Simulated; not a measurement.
Al$_{7}$InGa$_{8}$N$_{16}$ (cell with a defect)

Input file:

```
crystal:
  lattice:
    - [-6.3365469572, 0.0, -4.4631407452]
    - [6.3365469572, 0.0, -4.4631407452]
    - [0.0, -6.3365469572, 4.4631407452]
  atoms:
    - { symbol: In, position: [1.0, 0.75, 0.25] }
    - { symbol: Al, position: [0.25, 0.0, 0.75] }
    - { symbol: Al, position: [0.25, 0.5, 0.25] }
    - { symbol: Al, position: [0.75, 0.0, 0.25] }
    - { symbol: Al, position: [1.0, 0.25, 0.75] }
    - { symbol: Al, position: [0.5, 0.75, 0.75] }
    - { symbol: Al, position: [0.5, 0.25, 0.25] }
    - { symbol: Al, position: [0.75, 0.5, 0.75] }
    - { symbol: Ga, position: [0.75, 0.75, 0.5] }
    - { symbol: Ga, position: [0.0, 0.0, 0.0] }
    - { symbol: Ga, position: [0.0, 0.5, 0.5] }
    - { symbol: Ga, position: [0.5, 0.0, 0.5] }
    - { symbol: Ga, position: [0.75, 0.25, 0.0] }
    - { symbol: Ga, position: [0.25, 0.75, 0.0] }
    - { symbol: Ga, position: [0.25, 0.25, 0.5] }
    - { symbol: Ga, position: [0.5, 0.5, 0.0] }
    - { symbol: "N", position: [0.0058625417, 0.7558625417, 0.5] }
    - { symbol: "N", position: [0.2558625417, 0.0058625417, 0.0] }
    - { symbol: "N", position: [0.2558625417, 0.5058625417, 0.5] }
    - { symbol: "N", position: [0.7558625417, 0.0058625417, 0.5] }
    - { symbol: "N", position: [0.0058625417, 0.2558625417, 0.0] }
    - { symbol: "N", position: [0.5058625417, 0.7558625417, 0.0] }
    - { symbol: "N", position: [0.5058625417, 0.2558625417, 0.5] }
    - { symbol: "N", position: [0.7558625417, 0.5058625417, 0.0] }
    - { symbol: "N", position: [0.9941374583, 0.9941374583, 0.25] }
    - { symbol: "N", position: [0.2441374583, 0.2441374583, 0.75] }
    - { symbol: "N", position: [0.2441374583, 0.7441374583, 0.25] }
    - { symbol: "N", position: [0.7441374583, 0.2441374583, 0.25] }
    - { symbol: "N", position: [0.9941374583, 0.4941374583, 0.75] }
    - { symbol: "N", position: [0.4941374583, 0.9941374583, 0.75] }
    - { symbol: "N", position: [0.4941374583, 0.4941374583, 0.25] }
    - { symbol: "N", position: [0.7441374583, 0.7441374583, 0.75] }
  host:
    lattice:
      - [3.1682734786, 0.0, 0.0]
      - [0.0, 3.1682734786, 0.0]
      - [0.0, 0.0, 4.4631407452]
    atoms:
      - { symbol: Al, position: [0.5, 0.5, 0.5] }
      - { symbol: Ga, position: [0.0, 0.0, 0.0] }
      - { symbol: "N", position: [0.5, 0.0, 0.7382749166] }
      - { symbol: "N", position: [0.0, 0.5, 0.2617250834] }
basis:
  ecutwfc: 420
  xc_grid: 2
kpoints:
  mp_grid: { grid: [2, 2, 2], shift: [0.5, 0.5, 0.5] }
hamiltonian:
  xc: pbe
scf:
  occupations: { method: gaussian, width: 0.01 }
output:
  forces: true
  stress: false
  eigenvalues: true
  charged_corrections:
    defect_position: [1.0, 0.75, 0.25]
    epsilon: [[9.6244, 0.0, 0.0], [0.0, 9.6244, 0.0], [0.0, 0.0, 9.6691]]
  write_density: true
  write_potential: true
  elf: true
  volumetric_format: npy
relax:
  adjacent_minimum: "off"
  f_tol: 0.025
  max_steps: 45
```

Launched as:

```sh
dft run input.yaml --threads 4 --pin off --max-ram 6144MiB --backend cpu --events-out ev --progress --plain --runs-dir out
```

The fields are those of the relaxed geometry.

Computed with DFT PBE, scalar-relativistic, plane waves, PAW.

**What will maps of the valence pseudo-density and electron localisation function show?**

Al–N (1.89 Å): ρ is about 0.69 e/Å³ halfway; the ELF peaks at about 0.90 between the atoms; a shared but strongly polarised pair.
Ga–N (1.97 Å): ρ at the midpoint is about 0.74 e/Å³; the ELF peaks at about 0.85 in the valence shell of N, 0.6 Å from its nucleus, and is about 0.50 at the midpoint.
In–N (2.11 Å): ρ is about 0.63 e/Å³ halfway; the ELF peaks at about 0.85 in the valence shell of N, 0.6 Å from its nucleus, and is about 0.25 at the midpoint (no shared electron pair shows on this line).

**Does the calculation give a band gap?**

It is gapped, with a Kohn–Sham gap of 3.8 eV at the computed k-points, an upper bound to the gap of this method.

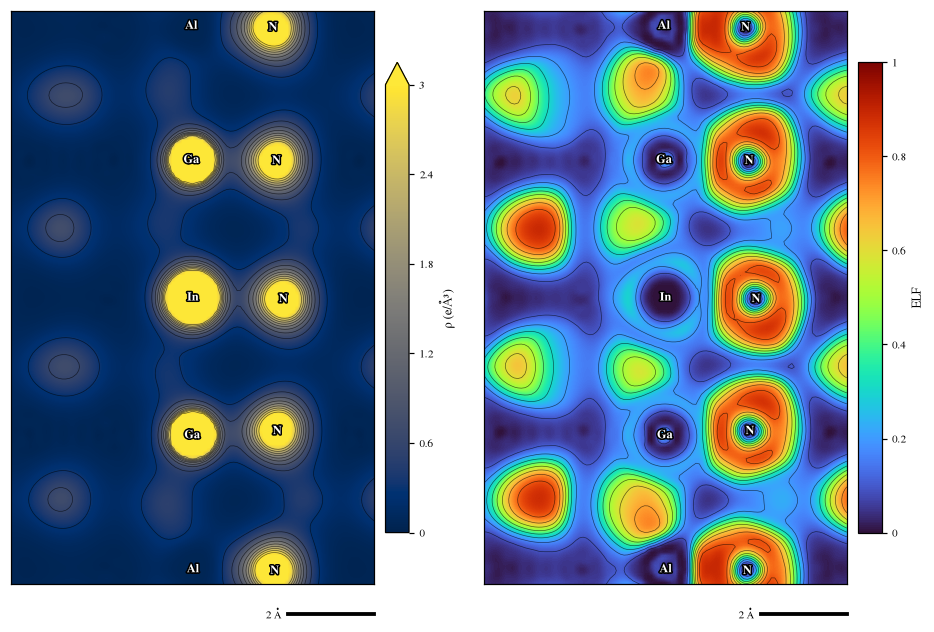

Computed valence pseudo-density and electron localisation function on the (101) plane of the calculation cell, in this order. Atoms just off the plane (Al, 0.9 Å away, Ga, 0.9 Å away and N, 0.9 Å away) can leave unmarked features too.

Core electrons are frozen (PAW), and the valence fields are smoothed inside the atomic spheres.

Time and hardware: the PBE relaxation behind this (32 atoms in its input) took 81 s of wall time on 4 threads of Arm Neoverse N1, with a peak memory of 1.1 GiB. The machine was shared, and the program was a development build.
